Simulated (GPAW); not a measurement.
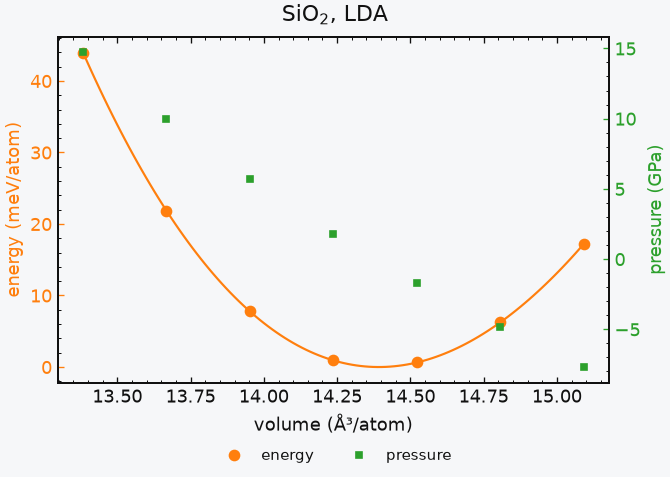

Calculation (GPAW 26.7.0): PAW DFT in plane waves, on a grid or in atomic orbitals, no spin polarisation; energies at scaled volumes of the given cell, shape and fractions fixed, counted from the fit's minimum, third-order Birch-Murnaghan fit. Level: LDA.

```
         setting                                 value
          k mesh                                 4×4×3
     occupations                           Fermi–Dirac
  smearing width                               0.05 eV
      potentials  GPAW PAW data sets (gpaw data 1.2.1)
     wave cutoff                                800 eV
program settings                              basis pw
```

Cell as given: a = 4.976 Å, b = 4.976 Å, c = 6.901 Å, α = 90.00°, β = 90.00°, γ = 90.00°; 12 atoms.

Energy and pressure against volume for SiO₂, space group P4_32_12 (No. 96).

A third-order Birch–Murnaghan fit gives V0 = 14.39 Å³/atom, B0 = 176 GPa and B′ = 4.1. The energy is 43.96 meV/atom at volume 13.38 Å³/atom and 17.20 meV/atom at 15.09 Å³/atom; the lowest computed point is at volume 14.52 Å³/atom (0.63 meV/atom), in a single well. The pressure falls from 14.72 GPa at volume 13.38 Å³/atom to −7.69 GPa at 15.09 Å³/atom, and changes sign near 14.38 Å³/atom.

Caveats: the atomic fractions, and in a volume scan the shape, are frozen while scaling, which makes layered, chain and framework solids too stiff.

Time and hardware: the LDA equation of state behind this (12 atoms in its input) took 21 min of wall time on one thread of Arm Neoverse V1. The host was shared with other jobs, which can slow a run.
